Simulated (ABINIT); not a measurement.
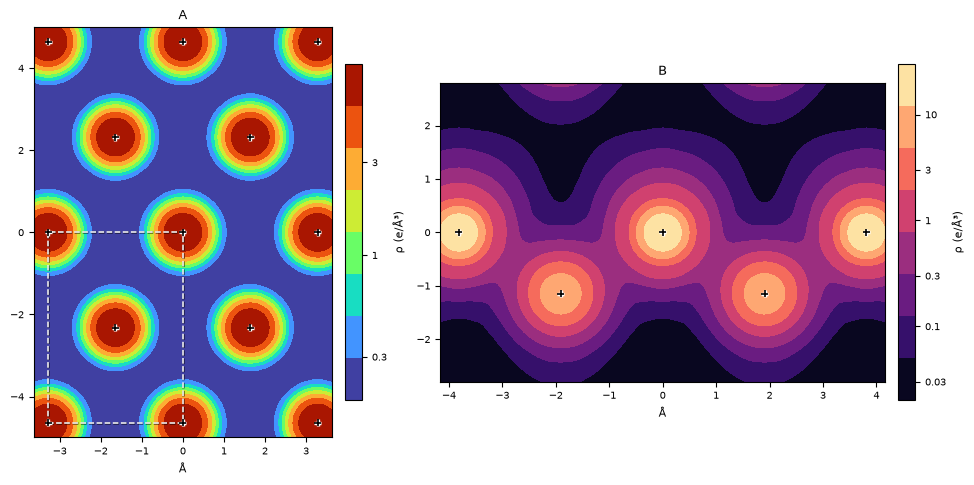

The valence pseudo-density of 2 systems, each on a plane through atoms (crosses mark nuclei in the plane).

These are results of ABINIT, Kohn-Sham DFT of a periodic cell, r2SCAN, JTH PAW PBE v2.0, not measurements.

System 1: Ti, the (110) plane of the conventional cell. Space group Im-3m; computed pressure about −4 GPa in this cell.

System 2: SnO, the (010) plane of the conventional cell. Space group P4/nmm; a cell that goes back to a database of computed crystals (as listed there, or changed since), not necessarily the ambient phase.

```xyz
4
Lattice="3.8137 0.0000 0.0000 0.0000 3.8137 0.0000 0.0000 0.0000 4.8869" Properties=species:S:1:pos:R:3 pbc="T T T"
Sn    1.9068    0.0000    3.7367
Sn    0.0000    1.9068    1.1502
O     0.0000    0.0000    0.0000
O     1.9068    1.9068    0.0000
```

Match each panel to its system.

Answer. Panel A is system 1, Ti: the plane holds Ti. Ti–Ti (2.84 Å): ρ at the midpoint is about 0.18 e/Å³. Panel B is system 2, SnO: the plane holds Sn and O. Sn–O (2.23 Å): ρ is about 0.46 e/Å³ halfway.

Of two timed runs behind this (r2SCAN single point), the shorter took 49 s of wall time and the longer 77 s, on one thread of Intel Xeon at 2.7 GHz. Launch command: `abinit run.abi > log 2>&1`. The hosts were shared, so the times are rough.
